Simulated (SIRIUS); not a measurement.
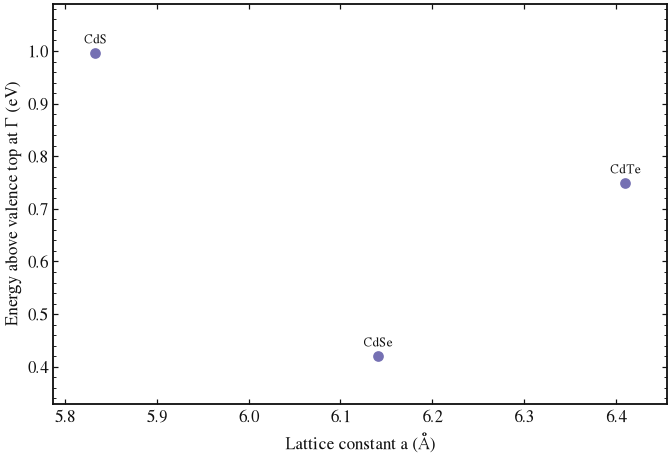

Lowest conduction level at Γ, counted from the valence-band top at Γ, for three zincblende crystals against the lattice constant, each in its database cell. All by SIRIUS LAPW with PBEsol, without spin-orbit coupling, no moments; potentials: all-electron FP-LAPW.

> How does the value at Γ change from S to Te?

CdS 1.00, CdSe 0.42 and CdTe 0.75 eV: it doesn't move in one direction down the group.

```
compound  a (Å)  k mesh  Γ (eV)
     CdS  5.833   8×8×8    1.00
    CdSe  6.141   8×8×8    0.42
    CdTe  6.410   7×7×7    0.75
```

LDA, GGA and most meta-GGA functionals understate gaps. Spin-orbit coupling is left out, which matters for Te and Se. The usual form of CdS is wurtzite, though both occur. The usual form of CdSe is wurtzite, though both occur. The cells aren't all at rest for this functional, so they lie at different pressures.

Timing: 3 timed runs behind this (PBEsol single point; inputs of 2 atoms) took 55 to 64 s of wall time each, on one thread of Arm Neoverse V1 or Arm Neoverse V2. The hosts were shared with other jobs, which can slow a run.
